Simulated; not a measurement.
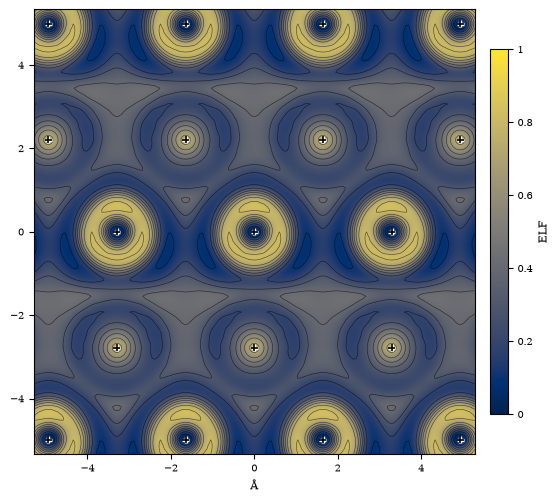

The ELF on a plane through atoms (crosses mark nuclei in the plane).

Theory: DFT PBEsol, scalar-relativistic, plane waves, PAW.

Candidates:
A. Ba2N, a = 3.89 Å, b = 3.89 Å, c = 22.13 Å, α = 90.00°, β = 90.00°, γ = 120.00°. Space group R-3m; changed on purpose from its base cell (volume × 0.97, shape and atoms relaxed); computed without spin polarisation.
B. ScGa3, a = 4.05 Å, b = 4.05 Å, c = 4.05 Å, α = 90.00°, β = 90.00°, γ = 90.00°. Space group Pm-3m.
C. ZrNi, a = 3.29 Å, b = 9.98 Å, c = 4.05 Å, α = 90.00°, β = 90.00°, γ = 90.00°. Space group Cmcm; changed on purpose from its base cell (volume × 1.03, shape and atoms relaxed); computed pressure about −4 GPa in this cell; computed without spin polarisation.

Which system is this?

Candidate C: ZrNi on the (001) plane of the conventional cell, which holds Zr and Ni. Zr–Ni (2.75 Å): the ELF is about 0.25 at the midpoint; no shared electron pair shows on this line.

Wall time of the runs, where recorded: PBEsol cell relaxation (4 atoms), 49 s; PBEsol fixed-volume relaxation (3 atoms), 2.2 min. They ran on one thread of Arm Neoverse V1. The times give a sense of scale, and aren't a controlled comparison. The hosts were shared, so the times are rough. The program was a development build.
